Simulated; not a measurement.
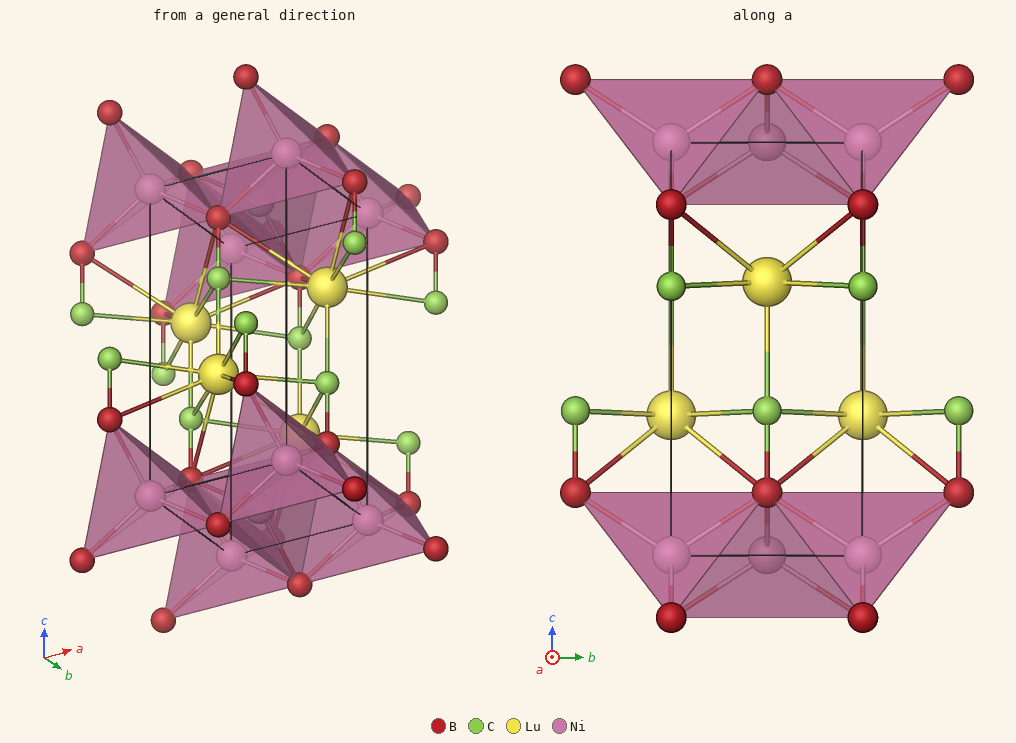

This polyhedral model is shown from a general direction and along the a axis. Atoms at the boundary of the conventional unit cell (the box) are drawn once for each face, edge or corner they touch. Some neighbours outside the box are added.

The bonds drawn are B–C up to 1.86 Å, B–Lu up to 3.52 Å, B–Ni up to 2.64 Å, C–Lu up to 2.98 Å (cut-off distances).

The composition is LuNiBC.

Q: Describe the connectivity.

A: The bonds build a three-dimensional framework.

Q: Which coordination polyhedra are shown, and how do they join?

A: The polyhedra are NiB4 tetrahedra; they share corners and edges.

The cell started as a structure listed in the Materials Project. Earlier steps of the study, as a rule a relaxation of our own, may have changed the cell and positions, so they can lie some per cent off the listed ones. A calculation with the program used it as input.

Timing: the PBE single point behind this (8 atoms in its input) took 2.6 s of wall time on 8 threads of AMD EPYC 9R45 (Zen 5), with a peak memory of 0.8 GiB. The host was shared, so the time is rough. The program was a development build.
